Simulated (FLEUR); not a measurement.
# TaAs: 5 runs along one coordinate

System: TaAs (I4₁md, 4 atoms in the cell).
Method: Kohn-Sham DFT of a periodic cell, PBEsol, all-electron, no spin polarisation (FLEUR MaX-R8.1 (later development tree)).

The 5 runs differ only in the geometry, by an even scaling of the cell at fixed fractional positions. The structure derives from a Materials Project entry.

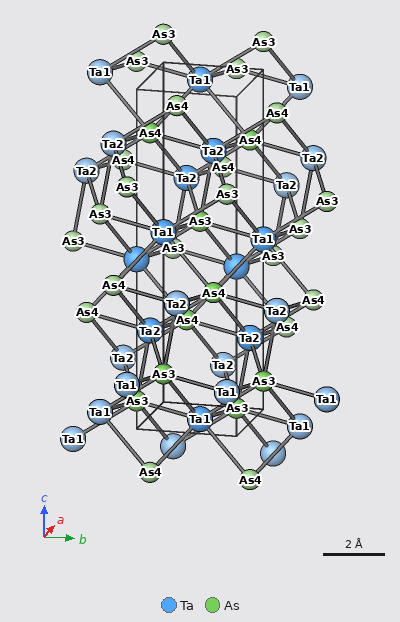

Figure 1. The structure of run 3 (ball-and-stick view of the cell 2 times as large as that of the calculation, set on its symmetry axes, seen at an oblique angle; neighbours outside the cell are drawn fainter; atoms are numbered from 1 in the order of the input). An atom can appear more than once, as a periodic image.

## Input of run 3
```
<?xml version="1.0" encoding="UTF-8" standalone="no"?>
<fleurInput fleurInputVersion="0.39">
   <comment>
      TaAs                                                                                                
   </comment>
   <calculationSetup>
      <cutoffs Kmax="4.95" Gmax="15.3" GmaxXC="15.3" numbands="0"/>
      <scfLoop itmax="60" minDistance="0.00001" maxIterBroyd="15" imix="Anderson" alpha="0.05" precondParam="0.0" spinf="2.0" sdNocoIR="T"/>
      <coreElectrons ctail="T" frcor="F" kcrel="0" coretail_lmax="0"/>
      <xcFunctional name="PBEs" relativisticCorrections="F"/>
      <magnetism jspins="1"/>
      <soc l_soc="F" theta="0.0" phi="0.0" spav="F"/>
      <expertModes spex="0" secvar="F"/>
      <geometryOptimization l_f="F" forcealpha="1.0" forcemix="BFGS" epsdisp="0.0005" epsforce="0.0002"/>
      <ldaU l_linMix="F" mixParam="0.05" spinf="1.0"/>
   </calculationSetup>
   <cell>
      <bzIntegration valenceElectrons="96.0" mode="hist" fermiSmearingEnergy="0.00183747">
         <kPointListSelection listName="default-1"/>
         <!-- k-points included here -->
         <xi:include xmlns:xi="http://www.w3.org/2001/XInclude" href="kpts.xml"> </xi:include>
      </bzIntegration>
      <!-- symmetry operations included here -->
      <xi:include xmlns:xi="http://www.w3.org/2001/XInclude" href="sym.xml"> </xi:include>
      <bulkLattice scale="0.9932883884">
         <bravaisMatrix>
            <row-1>   -3.2537556922347020     3.2537556922347020    11.0888024183936231</row-1>
            <row-2>    3.2537556922347020    -3.2537556922347020    11.0888024183936231</row-2>
            <row-3>    3.2537556922347020     3.2537556922347020   -11.0888024183936231</row-3>
         </bravaisMatrix>
      </bulkLattice>
   </cell>
   <atomSpecies>
      <species name="Tantalum (Ta)" element="Ta" atomicNumber="73">
         <mtSphere radius="2.45" gridPoints="837" logIncrement="0.016"/>
         <atomicCutoffs lmax="10" lnonsphr="10"/>
         <electronConfig flipSpins="F">
            <coreConfig>(1s1/2) (2s1/2) (2p1/2) (2p3/2) (3s1/2) (3p1/2) (3p3/2) (4s1/2) (3d3/2) (3d5/2) (4p1/2) (4p3/2) (4d3/2) (4d5/2)</coreConfig>
            <valenceConfig>(5s1/2) (5p1/2) (5p3/2) (6s1/2) (4f5/2) (4f7/2) (5d3/2) (5d5/2)</valenceConfig>
            <stateOccupation state="(5d3/2)" spinUp="0.600000" spinDown="0.600000"/>
            <stateOccupation state="(5d5/2)" spinUp="0.900000" spinDown="0.900000"/>
         </electronConfig>
         <energyParameters s="6" p="6" d="5" f="4"/>
         <lo type="SCLO" l="0" n="5" eDeriv="0"/>
         <lo type="SCLO" l="1" n="5" eDeriv="0"/>
         <lo type="SCLO" l="2" n="5" eDeriv="2"/>
         <lo type="SCLO" l="3" n="4" eDeriv="2"/>
      </species>
      <species name="Arsenic (As)" element="As" atomicNumber="33">
         <mtSphere radius="1.98" gridPoints="677" logIncrement="0.018"/>
         <atomicCutoffs lmax="8" lnonsphr="8"/>
         <electronConfig flipSpins="F">
            <coreConfig>(1s1/2) (2s1/2) (2p1/2) (2p3/2) (3s1/2)</coreConfig>
            <valenceConfig>(3p1/2) (3p3/2) (4s1/2) (3d3/2) (3d5/2) (4p1/2) (4p3/2)</valenceConfig>
            <stateOccupation state="(4p1/2)" spinUp="0.500000" spinDown="0.500000"/>
            <stateOccupation state="(4p3/2)" spinUp="1.000000" spinDown="1.000000"/>
         </electronConfig>
         <energyParameters s="4" p="4" d="3" f="4"/>
         <lo type="SCLO" l="1" n="3" eDeriv="0"/>
         <lo type="SCLO" l="1" n="3" eDeriv="1"/>
         <lo type="HELO" l="2" n="4" eDeriv="0"/>
         <lo type="HELO" l="2" n="4" eDeriv="1"/>
         <lo type="SCLO" l="0" n="4" eDeriv="2"/>
         <lo type="SCLO" l="3" n="4" eDeriv="2"/>
      </species>
   </atomSpecies>
   <atomGroups>
      <atomGroup species="Tantalum (Ta)">
         <relPos label="                   1">.4999673000 .4999673000 .0000000000</relPos>
         <relPos label="                   2">.2499673000 -.2500327000 1.000/2.000</relPos>
         <force calculate="T" relaxXYZ="TTT"/>
      </atomGroup>
      <atomGroup species="Arsenic (As)">
         <relPos label="                   3">.0826321200 .0826321200 .0000000000</relPos>
         <relPos label="                   4">-.1673678800 .3326321200 1.000/2.000</relPos>
         <force calculate="T" relaxXYZ="TTT"/>
      </atomGroup>
   </atomGroups>
   <output dos="F" band="F" slice="F">
      <checks vchk="F" cdinf="F"/>
      <bandDOS minEnergy="-.5*Htr" maxEnergy="0.5*Htr" sigma="0.015" storeEVData="T"/>
      <vacuumDOS vacdos="F" integ="F" star="F" nstars="0" locx1="0.0" locy1="0.0" locx2="0.0" locy2="0.0" nstm="0" tworkf="0.0"/>
      <unfoldingBand unfoldBand="F" supercellX="1" supercellY="1" supercellZ="1"/>
      <plotting iplot="0" polar="F">
         <plot TwoD="T" vec1="  1.0  0.0  0.0" vec2="  0.0  1.0  0.0" vec3="  0.0  0.0  1.0" zero="  0.0  0.0  0.0" file="plot"/>
      </plotting>
      <chargeDensitySlicing numkpt="0" minEigenval="0.0" maxEigenval="0.0" nnne="0" pallst="F"/>
      <specialOutput eonly="F"/>
      <moessbauerParams electricFieldGradient="T" isomerShift="T" coreHyperfine="T" valenceHyperfine="T"/>
      <magneticCircularDichroism mcd="F" energyLo="-10.0" energyUp="0.0"/>
   </output>
  <!-- We include the file relax.xml here to enable relaxations (see documentation) -->
  <xi:include xmlns:xi="http://www.w3.org/2001/XInclude" href="relax.xml"> <xi:fallback/> </xi:include>
</fleurInput>
```

Command:
```bash
inpgen -f crystal.txt -profile fastHighL; mpirun -n 4 fleur_MPI -pe_per_kpt 1
```

Lattice vectors (Å) and fractional positions of run 3:
```
  -1.710257    1.710257    5.828558
   1.710257   -1.710257    5.828558
   1.710257    1.710257   -5.828558
Ta  0.499967  0.499967  0.000000
Ta  0.249967  0.749967  0.500000
As  0.082632  0.082632 -0.000000
As  0.832632  0.332632  0.500000
```

Run 2 has the same physical settings and fractional positions; its lattice vectors (Å) are:
```
  -1.698543    1.698543    5.788635
   1.698543   -1.698543    5.788635
   1.698543    1.698543   -5.788635
```

## Results, with one run withheld

| run | volume per atom (Å³) | free energy per atom, from the lowest run given (meV) |
| --- | --- | --- |
| 1 | 16.353 | 17.99 |
| 2 | 16.700 | ? |
| 3 | 17.048 | 0.00 |
| 4 | 17.396 | 4.21 |
| 5 | 17.744 | 16.03 |

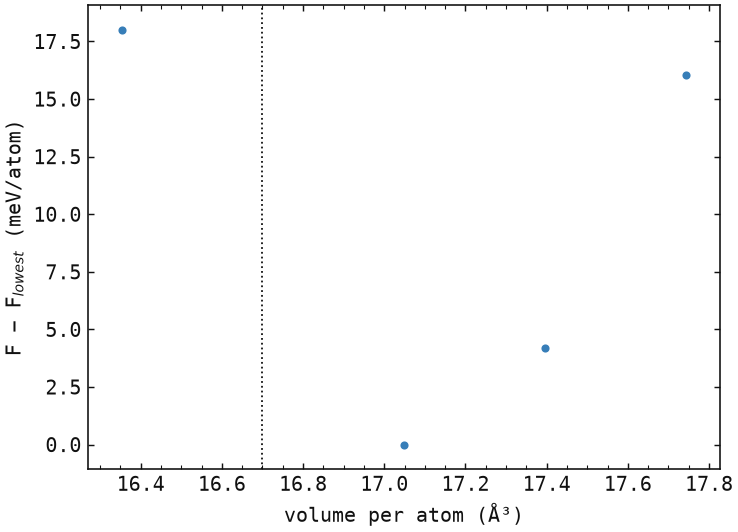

Figure 2. Free energy per atom of the runs given; the dotted line marks run 2.

What should run 2 give?

A quadratic polynomial in V^(−2/3) (the Birch–Murnaghan form), fitted to the 4 runs given, misses them by at most 0.02 meV per atom. With x = V^(−2/3) − 0.15053 Å⁻², it reads F = 0.2226 − 917.88 x + 1.0051e+06 x² (meV per atom). At run 2 it gives 4.33 meV per atom, and the run itself gives 4.26. The fit has its minimum at 17.045 Å³ per atom, where V d²F/dV² gives 191 GPa. Cell shape and fractional positions are held, so this is the stiffness under even scaling; the relaxed bulk modulus wasn't computed.

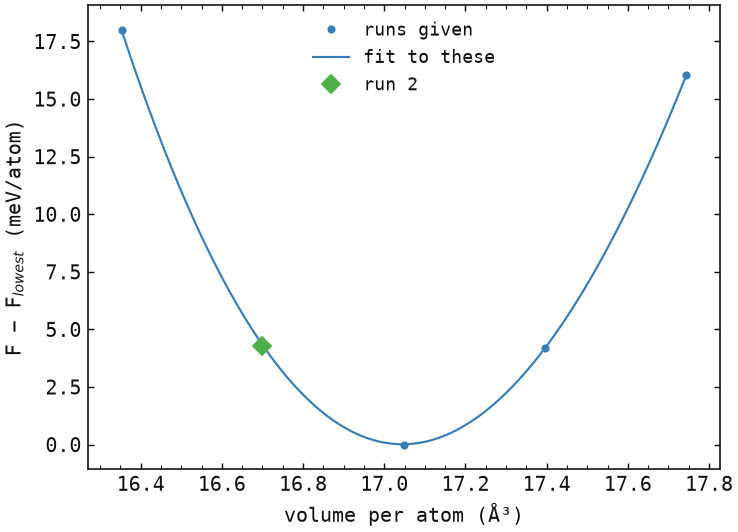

Figure 3. The fit and the withheld run.

## Output (run 2)
```
Welcome to FLEUR        (www.flapw.de)
      MaX-Release 8.1          (www.max-centre.eu)

 ========== k-point set info ==========
 Selected k-point list: default-1
 k-point list type: mesh
 11 x 11 x 11
 Number of k points: 126

 ------------Calculation Setup---------------------------
 Number of MPI-tasks      :            4
 Number of PE/node        :            4
 Number of OMP-threads    :            1
 Using exactly            1  PE per kpt
 Using exactly            1  PE per kpt
 Using exactly            1  PE per kpt
 k-points in parallel     :            4
 pe's per k-point         :            1
 No of k-point loops      :           31
 Info/Warning             : your k-point parallelism is not fully load-balanced
 Using exactly            1  PE per kpt
 Eigenvalue solver        :       lapack
 Number of basis functions:         1106
 Approximate size of matrices (H+S) per k-point:         0.036 GB
 --------------------------------------------------------

 Iteration:     1   Distance:       9.87639205 me/bohr^3

 Iteration:     2   Distance:       8.94138765 me/bohr^3

 Iteration:     3   Distance:       4.82589694 me/bohr^3

 Iteration:     4   Distance:       1.74522229 me/bohr^3

 Iteration:     5   Distance:       1.41047213 me/bohr^3

 Iteration:     6   Distance:       0.21888796 me/bohr^3

 Iteration:     7   Distance:       0.14943634 me/bohr^3

 Iteration:     8   Distance:       0.03475721 me/bohr^3

 Iteration:     9   Distance:       0.01571464 me/bohr^3

 Iteration:    10   Distance:       0.01385345 me/bohr^3

 Iteration:    11   Distance:       0.00396175 me/bohr^3

 Iteration:    12   Distance:       0.00071946 me/bohr^3

 Iteration:    13   Distance:       0.00054391 me/bohr^3

 Iteration:    14   Distance:       0.00010873 me/bohr^3

 Iteration:    15   Distance:       0.00002695 me/bohr^3

 Iteration:    16   Distance:       0.00002448 me/bohr^3

 Iteration:    17   Distance:       0.00001193 me/bohr^3

 Iteration:    18   Distance:       0.00000389 me/bohr^3

 ********************************************************************
 Run finished successfully
 Stop message:
   all done
 ********************************************************************
```

Notes: Spin–orbit coupling is left out, which matters for Ta.

Timing: 4 of the runs behind this (PBEsol equation of state; inputs of 4 atoms) took 11 to 12 min of wall time each, on 4 MPI ranks of Arm Neoverse V2. The hosts were shared with other jobs.
